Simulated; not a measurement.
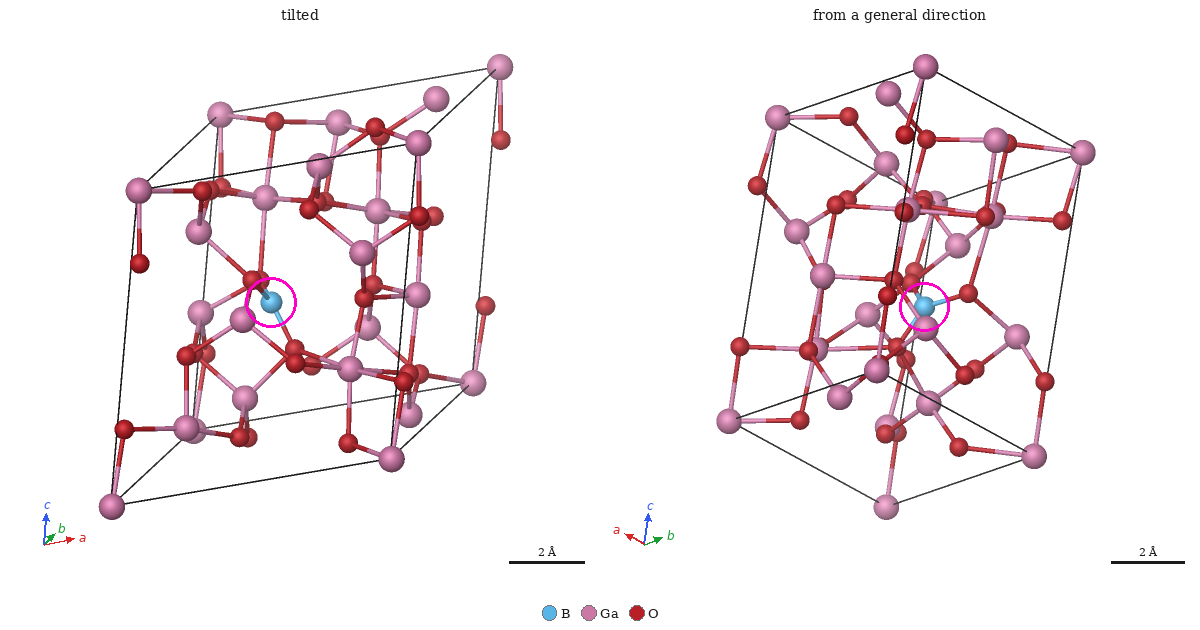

The crystal in a ball-and-stick representation, seen slightly off an axis and from a general direction. The supercell is drawn as a box. The host is Ga2O3, in a cell of 40 sites, and the cell is neutral. A ring marks the defect's site.

**Name the defect and give its surroundings.**

Boron on a gallium site (a substitutional impurity). It is bonded to three O in a trigonal planar arrangement at about 1.4 Å.

The atoms were relaxed in the host's cell with the program, DFT PBE, scalar-relativistic, plane waves, PAW.

Run time: the PBE relaxation behind this (40 atoms in its input) took 2.7 min on 8 threads of Arm Neoverse V1, with a peak memory of 2 GiB. The machine was shared, and the program was a development build.
